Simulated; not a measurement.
## Ir: a changed input and its effect

System: Ir (Fm-3m, 1 atom in the cell).
Method of run 1: Kohn-Sham DFT of a periodic cell, PBE, built-in PAW, no spin polarisation.

The structure derives from an entry of the Crystallography Open Database. Text and figures count atoms from 1; the logs count them from 0 in places.

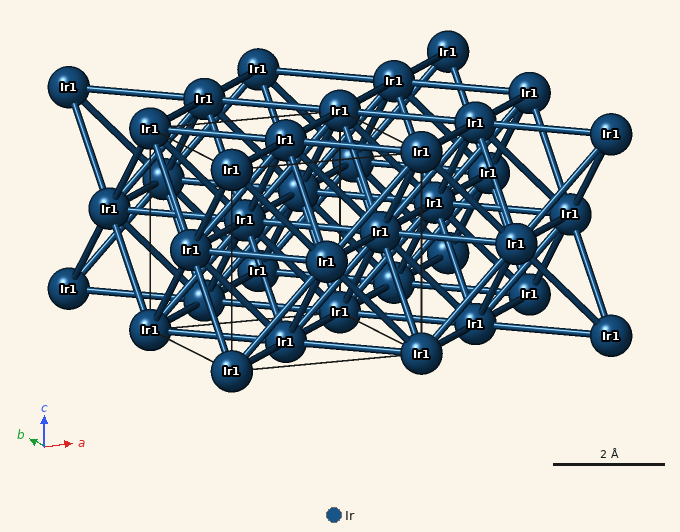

Figure 1. The input geometry (ball-and-stick view of the cell 4 times as large as that of the calculation, set on its symmetry axes, repeated 2 × 2 × 1, seen slightly off an axis; atoms are numbered from 1 in the order of the input). An atom can appear more than once, as a periodic image. Near neighbours in the periodic cell (some may lie outside the picture): Ir has 12 Ir at 2.65 Å.

### Input, run 1
```yaml
crystal:
  lattice:
    - [0.0, 1.8764951499, 1.8764951499]
    - [1.8764951499, 0.0, 1.8764951499]
    - [1.8764951499, 1.8764951499, 0.0]
  atoms:
    - { symbol: Ir, position: [0.0, 0.0, 0.0] }
hamiltonian:
  xc: pbe
  pseudopotentials: { kind: paw }
kpoints:
  mp_grid: { grid: [12, 12, 12] }
scf:
  occupations: { method: fermi_dirac, width: 0.05 }
output:
  forces: true
  stress: true
  eigenvalues: true
```

Launched with:
```bash
dft run input.yaml --threads 2 --pin off --max-ram 5632MiB --backend cpu --events-out ev --progress --plain --runs-dir out
```

Hardware: 2 threads of Arm Neoverse V2, 24 GiB of memory available, shared host.

### Output, shortened to warnings, some set-up lines, iterations and results (run 1)
```
Basis set: ecut = 420 eV, 259 PW (Γ), exchange–correlation on 36×36×36 points (8 copies of the dense FFT grid, shifted against one another)
Symmetry: 48 space group operations
k-points: 72 of 1728
Initial density: superposition of atomic densities (neutral atoms: chi_scale 0, normalization atom), corrected by the library's trained network
[...]
SCF iter   1: F=—  HF=-11935.184127 eV  |F-HF|=—  |Δ(HF+E_count)|=         —  Δρ=5.42e-3  dr2=8.22e-4  ethr=1.77e-3  ⟨swp⟩=5.2  Hψ=4802  notcnv=0
SCF iter   2: F=—  HF=-11935.184250 eV  |F-HF|=—  |Δ(HF+E_count)|=   1.23e-4  Δρ=2.67e-3  dr2=1.75e-4  ethr=4.84e-6  ⟨swp⟩=1.9  Hψ=1704  notcnv=0
SCF iter   3: F=—  HF=-11935.184432 eV  |F-HF|=—  |Δ(HF+E_count)|=   1.81e-4  Δρ=5.54e-4  dr2=2.81e-5  ethr=1.03e-6  ⟨swp⟩=2.1  Hψ=1297  notcnv=0
SCF iter   4: F=—  HF=-11935.184425 eV  |F-HF|=—  |Δ(HF+E_count)|=   6.50e-6  Δρ=1.15e-4  dr2=7.66e-7  ethr=1.65e-7  ⟨swp⟩=2.3  Hψ=1305  notcnv=0
SCF iter   5: F=-11935.184425 eV  HF=-11935.184425 eV  |F-HF|=3.56e-9  |Δ(HF+E_count)|=   2.09e-7  Δρ=1.59e-5  dr2=1.64e-8  ethr=4.51e-9  ⟨swp⟩=2.1  Hψ=1258  notcnv=0
SCF iter   6: F=-11935.184425 eV  HF=-11935.184425 eV  |F-HF|=6.09e-10  |Δ(HF+E_count)|=   2.06e-9  Δρ=2.95e-6  dr2=9.56e-10  ethr=9.63e-11  ⟨swp⟩=2.2  Hψ=2952  notcnv=0
SCF 1 converged in 6 iterations: F = -11935.184425 eV  dr2 = 9.56e-10
SCF converged after 6 iterations
Free energy (F): -11935.184425 eV
Harris-Foulkes:  -11935.184425 eV  (|F-HF|=6.09e-10)
Internal energy: -11935.180246 eV  (E = F + TS)
E sigma→0 (E₀):  -11935.182336 eV
Entropy (-TS):   -0.004179 eV (-4.179 meV/atom)
Fermi energy:    28.157673 eV
--- Per-component energies (eV) ---
  E_band       = -49.189027
  E_kinetic    = 626.996290
  E_local      = -985.056231  (includes V_loc(G=0)·N_el)
  E_nonlocal   = 72.869915
  E_hartree    = 385.262127
  E_xc         = -269.511292
  E_vxc        = -302.191041  (∫ρ·V_xc dr)
  E_paw        = -9223.782476  (= ΣΔE_a)
  E_vpaw       = -232.333348  (= ΣTr[D̂ρ^β])
  E_aug_tail   = 0.000063  (compensation charges beyond the density's cutoff)
  E_ewald      = -2541.958643
  E_smearing   = -0.004179  (= −TS)
  E_closure    = 0.000000  (closes the sum)
  Σ components = -11935.184425   (vs F -11935.184425, Δ=0.00e0)
--- Forces (eV/Å), atoms counted from 1 ---
  atom   1  Ir    -0.00000000     0.00000000     0.00000000
  max |Σ_I F_I| component: 5.75e-32 eV/Å
--- Stress (GPa, compression-positive) ---
       40.264065      -0.000000       0.000000
       -0.000000      40.264065      -0.000000
        0.000000       0.000000      40.264065
  P = ⅓ Tr σ = 40.2641 GPa (402.641 kbar)
```

For run 2 the input was changed thus:
```diff
-  pseudopotentials: { kind: paw }
+  pseudopotentials: { kind: nc, accuracy: stringent }
```

How does run 2 compare with run 1?

The total energies belong to different models, so their difference says nothing on which is more stable or more accurate. The pressure goes from 40.26 to 39.38 GPa. The number of SCF iterations is the same. The plane waves at Γ go from 259 to 869.

### Output, shortened to warnings, some set-up lines, iterations and results (run 2)
```
Warning: The stringent table, which hamiltonian.pseudopotentials names, holds the potential of the library's standard table for Ir (one content_sha256, or a second file that the publisher made of the same generator input, which states another). The run takes no other species from the library, so that hamiltonian.pseudopotentials.accuracy: standard would change no potential of it. The deck needs …
Basis set: ecut = 925.187132 eV, 869 PW (Γ), exchange–correlation on 54×54×54 points (8 copies of the dense FFT grid, shifted against one another)
Symmetry: 48 space group operations
k-points: 72 of 1728
Initial density: superposition of atomic densities (chi_scale 0.1, normalization cell)
[...]
SCF iter   1: F=—  HF=-3133.594652 eV  |F-HF|=—  |Δ(HF+E_count)|=         —  Δρ=5.04e-2  dr2=2.17e-1  ethr=3.10e-3  ⟨swp⟩=6.0  Hψ=5757  notcnv=0
SCF iter   2: F=—  HF=-3133.530498 eV  |F-HF|=—  |Δ(HF+E_count)|=   6.42e-2  Δρ=1.79e-2  dr2=8.01e-3  ethr=1.27e-3  ⟨swp⟩=2.9  Hψ=2273  notcnv=0  defer=5
SCF iter   3: F=—  HF=-3133.531271 eV  |F-HF|=—  |Δ(HF+E_count)|=   7.73e-4  Δρ=7.76e-3  dr2=1.60e-3  ethr=4.71e-5  ⟨swp⟩=1.8  Hψ=1031  notcnv=0  defer=5
SCF iter   4: F=—  HF=-3133.531630 eV  |F-HF|=—  |Δ(HF+E_count)|=   3.59e-4  Δρ=4.38e-4  dr2=9.14e-6  ethr=9.40e-6  ⟨swp⟩=1.1  Hψ=991  notcnv=0  defer=5
SCF iter   5: F=—  HF=-3133.531625 eV  |F-HF|=—  |Δ(HF+E_count)|=   4.21e-6  Δρ=8.36e-5  dr2=1.66e-7  ethr=5.37e-8  ⟨swp⟩=2.0  Hψ=1545  notcnv=0  defer=5
SCF iter   6: F=-3133.531625 eV  HF=-3133.531625 eV  |F-HF|=3.57e-9  |Δ(HF+E_count)|=   9.31e-9  Δρ=1.01e-5  dr2=5.90e-9  ethr=5.88e-10  ⟨swp⟩=6.7  Hψ=4711  notcnv=0
SCF 1 converged in 6 iterations: F = -3133.531625 eV  dr2 = 5.90e-9
SCF converged after 6 iterations
Free energy (F): -3133.531625 eV
Harris-Foulkes:  -3133.531625 eV  (|F-HF|=3.57e-9)
Internal energy: -3133.527426 eV  (E = F + TS)
E sigma→0 (E₀):  -3133.529526 eV
Entropy (-TS):   -0.004200 eV (-4.200 meV/atom)
Fermi energy:    28.244888 eV
--- Per-component energies (eV) ---
  E_band       = -48.314807
  E_kinetic    = 878.644925
  E_local      = -1407.845752  (includes V_loc(G=0)·N_el)
  E_nonlocal   = 161.068559
  E_hartree    = 373.119926
  E_xc         = -596.556441
  E_vxc        = -426.419772  (∫ρ·V_xc dr)
  E_ewald      = -2541.958643
  E_smearing   = -0.004200  (= −TS)
  E_closure    = 0.000000  (closes the sum)
  Σ components = -3133.531625   (vs F -3133.531625, Δ=0.00e0)
--- Forces (eV/Å), atoms counted from 1 ---
  atom   1  Ir     0.00000000     0.00000000     0.00000000
  max |Σ_I F_I| component: 2.63e-31 eV/Å
--- Stress (GPa, compression-positive) ---
       39.375986       0.000000       0.000000
        0.000000      39.375986      -0.000000
        0.000000      -0.000000      39.375986
  P = ⅓ Tr σ = 39.3760 GPa (393.760 kbar)
```

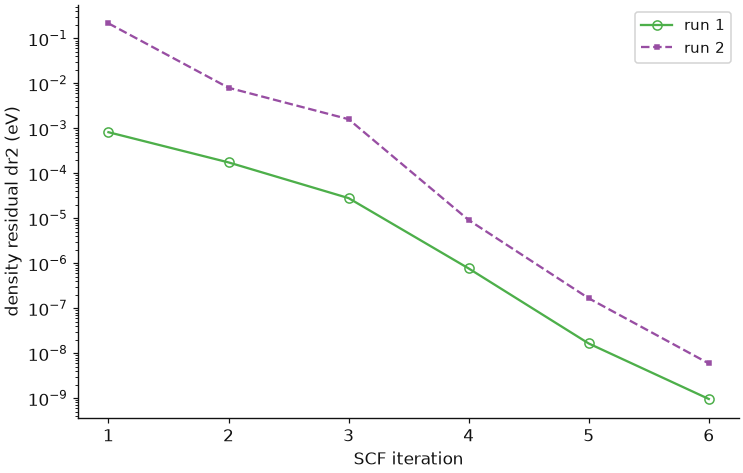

Figure 2. Convergence of the two runs: density residual dr2 against the SCF iteration. Run 1 takes 6 iterations in all, and run 2 takes 6.

### The two runs side by side

| quantity | run 1 | run 2 |
| --- | --- | --- |
| outcome | converged | converged |
| free energy per atom (eV) | −11935.1844 | −3133.5316 |
| energy per atom, smearing taken to zero (eV) | −11935.1823 | −3133.5295 |
| gap on the mesh (eV) | 0.00 | 0.00 |
| pressure (GPa) | 40.26 | 39.38 |
| largest force (eV/Å) | 0.000 | 0.000 |
| SCF iterations | 6 | 6 |
| irreducible k-points | 72 | 72 |
| plane waves at Γ | 259 | 869 |

For both runs: Spin–orbit coupling is left out, which matters for Ir. For run 1: The cell is under a pressure of 40 GPa at this level, so it is not at its volume of zero pressure. For run 2: The cell is under a pressure of 39 GPa at this level, so it is not at its volume of zero pressure.

Cost: of two timed runs behind this (PBE single point), the shorter took 0.5 s of wall time and the longer 0.99 s, on 2 threads of Arm Neoverse V2. The machines were shared, and the program was a development build.
